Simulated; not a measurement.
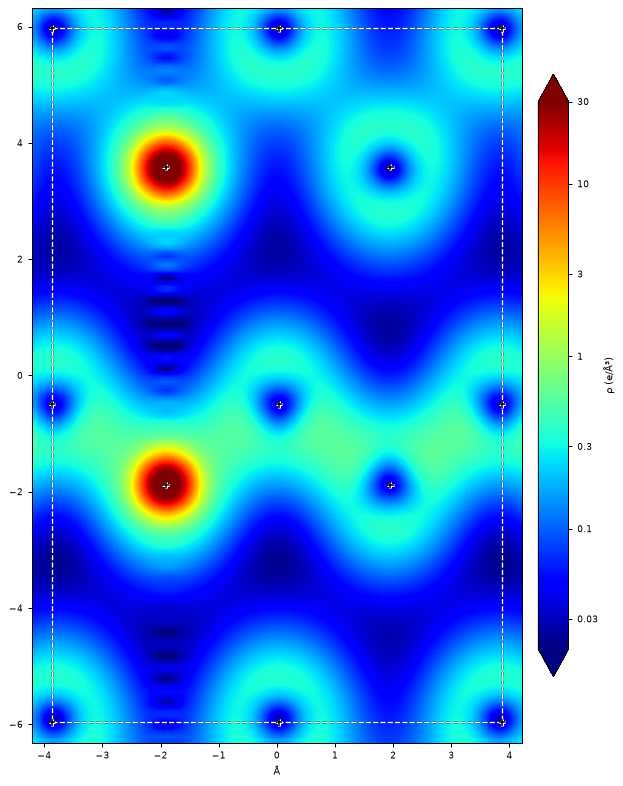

The valence electron density on a plane through atoms (crosses mark nuclei in the plane).

Level of theory: DFT r2SCAN, scalar-relativistic, plane waves, PAW.

Candidates:
A. BN, a = 3.63 Å, b = 3.63 Å, c = 3.63 Å, α = 90.00°, β = 90.00°, γ = 90.00°. Space group F-43m; a cell that goes back to a database of computed crystals (as listed there, or changed since), not necessarily the ambient phase; computed pressure about −5 GPa in this cell.
B. ZnSe2, a = 6.31 Å, b = 6.31 Å, c = 6.31 Å, α = 90.00°, β = 90.00°, γ = 90.00°. Space group Pa-3; a cell that goes back to a database of computed crystals (as listed there, or changed since), not necessarily the ambient phase.
C. Si7Ge, a = 7.73 Å, b = 7.73 Å, c = 11.94 Å, α = 90.00°, β = 90.00°, γ = 90.00°. Space group Cmm2; a cell that goes back to a database of computed crystals (as listed there, or changed since), not necessarily the ambient phase; not relaxed (largest force 1.9 eV/Å); computed pressure about −3 GPa in this cell.

Which system is this?

Candidate C: Si7Ge on the (100) plane of the conventional cell, which holds Si and Ge. Si–Si (2.36 Å): ρ at the midpoint is about 0.58 e/Å³. Si–Ge (2.39 Å): the density is about 0.55 e/Å³ at the midpoint.

Wall times: r2SCAN single point (2 runs, 8 to 16 atoms), 8.4 to 32 s each; r2SCAN cell relaxation (12 atoms), 1.7 min. They ran on 2 threads of various AMD EPYC and Intel Xeon processors. The times give a sense of scale, and aren't a controlled comparison. The hosts were shared, and the program was a development build.
